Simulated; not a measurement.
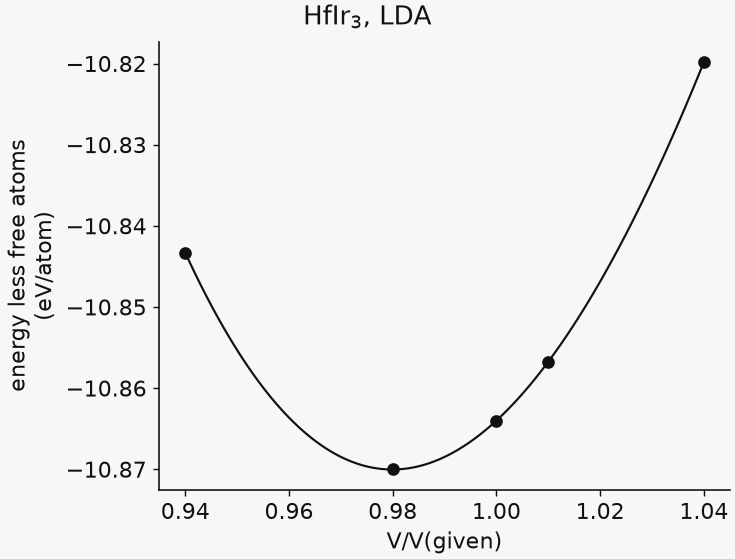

The picture above shows the energy less free atoms against V/V(given) for HfIr₃, space group Pm-3m (No. 221).

Starting cell:
```yaml
crystal:
  lattice:
    - [3.92600, 0.00000, 0.00000]
    - [0.00000, 3.92600, 0.00000]
    - [0.00000, 0.00000, 3.92600]
  atoms:
    - { symbol: Hf, position: [0.00000, 0.00000, 0.00000] }
    - { symbol: Ir, position: [0.00000, 0.50000, 0.50000] }
    - { symbol: Ir, position: [0.50000, 0.00000, 0.50000] }
    - { symbol: Ir, position: [0.50000, 0.50000, 0.00000] }
```

Calculation: periodic Kohn-Sham DFT of a crystal at fixed atoms, scaled to the stated factor times the given cell; pressure positive in compression, energy less spherical unpolarised free atoms. Level: LDA.

- method: all-electron LAPW
- relativity: scalar
- k mesh: 11×11×11
- occupations: Fermi–Dirac
- smearing width: 0.05 eV
- basis error target: 1 (meV/atom)
- nucleus: Gaussian

V(given) is 15.13 Å³/atom.

From this curve and the settings, what does the calculation give for the pressure at the same points?

The pressure falls from 14.8 GPa at V/V(given) 0.94 to −16.7 GPa at 1.04, and changes sign near 0.98.

```tsv
V/V(given)	pressure (GPa)
0.94	14.8
0.98	-0.1
1.00	-6.3
1.01	-9.1
1.04	-16.7
```

Limits of the calculation: no spin-orbit coupling on heavy atoms.

Cost: 5 timed runs behind this (inputs of 4 atoms) took 85 s to 2 min of wall time each (median 95 s), on one thread of Intel Xeon 6975P-C (Granite Rapids). Launch command: `dft run input.yaml --threads 1 --pin off --max-ram 4096MiB --backend cpu --events-out ev --progress --plain --runs-dir out`. The hosts were shared with other jobs. The program was a development build.
